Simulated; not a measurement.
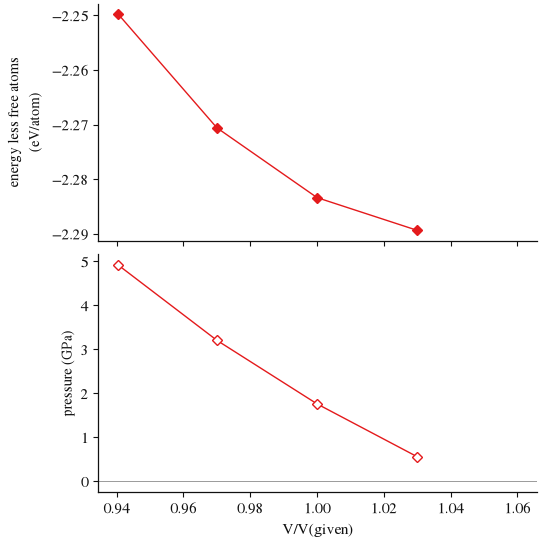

The picture above shows the energy less free atoms and pressure against V/V(given) for AgI, space group Fm-3m (No. 225).

Cell as given: a = 4.290 Å, b = 4.290 Å, c = 4.290 Å, α = 60.00°, β = 60.00°, γ = 60.00°; 2 atoms.

Calculation: periodic Kohn-Sham DFT of a crystal at fixed atoms, scaled to the stated factor times the given cell; pressure positive in compression, energy less spherical unpolarised free atoms. Level: PBE.

method all-electron LAPW; relativity scalar; k mesh 8×8×8; occupations Fermi–Dirac; smearing width 0.02 eV; basis error target 0.25 (meV/atom); nucleus Gaussian.

V(given) is 27.91 Å³/atom.

The point at V/V(given) 1.060 is left out of the plot. What does the calculation give there?

```tsv
V/V(given)	energy less free atoms (eV/atom)	pressure (GPa)
1.060	-2.2896	-0.444
```

Note: no spin-orbit coupling on heavy atoms.

Time and hardware: 5 timed runs behind this (inputs of 2 atoms) needed 11 to 18 s of wall time each (median 12 s), on one thread (processor not recorded). The program was a development build.
